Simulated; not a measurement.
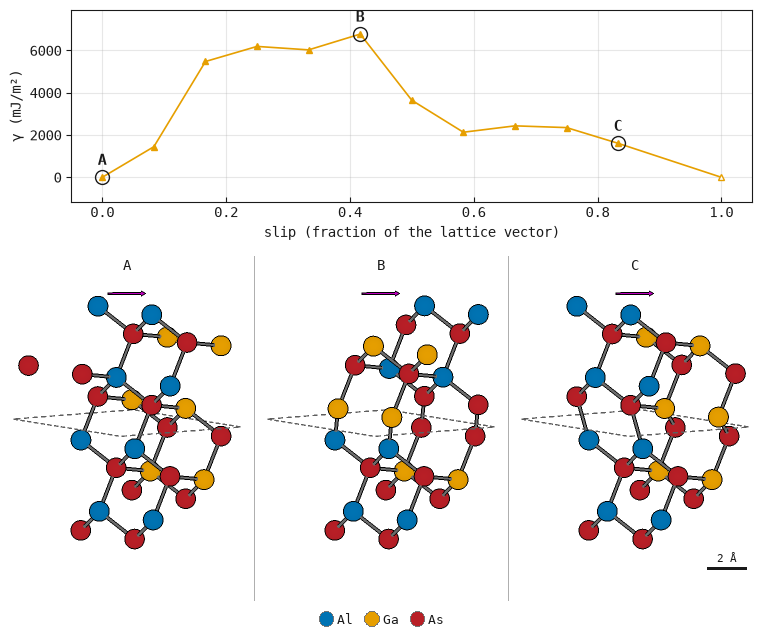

A scan of crystalline AlGaAs$_{2}$ (R3m): the crystal above a cut along the (0 1 −1) plane of the conventional cell (between a plane of As below and one of Ga above, 1.28 Å apart) is slid rigidly by fractions of an in-plane lattice vector 8.97 Å long (a generalised stacking fault). One cut stands in each cell, which starts 10.3 Å high; nothing is relaxed, and the dashed outline marks the cut, the arrow on top the direction of slip. The lettered frames are marked on the plot. Hollow markers are points alike by symmetry, not computed again. Style: ball-and-stick. Shown: the layers on both sides of the cut, from the side, nearly along the cut plane.

All numbers below come from an electronic-structure code, DFT r2SCAN, scalar-relativistic, plane waves, PAW. Set-up: plane-wave cutoff 500 eV; k-point mesh 7 × 4 × 3; occupations gaussian; smearing width 0.05 eV; no spin polarisation. Energies (free energies at the smearing named) are counted from the cell as listed in its source, which wasn't relaxed.

Question: What does the scan show?

Answer: The curve starts and ends at zero, since a full lattice vector restores the crystal. Its highest computed point is 6777 mJ/m² at slip 0.417. The points are too sparse to place its extrema closely. Relaxation across the fault would lower the values. The band gap on the mesh, 1.34 eV in the reference, closes at 0.167, 0.25, 0.333, 0.417, 0.50, 0.583, 0.667, 0.75.

Time and hardware: 11 of the runs behind this (r2SCAN single point; inputs of 12 atoms) needed 89 s to 1.9 min of wall time each (median 99 s), on 2 threads of Intel Xeon at 2.7 GHz. Launch command: `dft run input.yaml --threads 2 --pin off --max-ram 5120MiB --backend cpu --events-out ev --progress --plain --runs-dir out`. The hosts were shared, so the times are rough. The program was a development build.
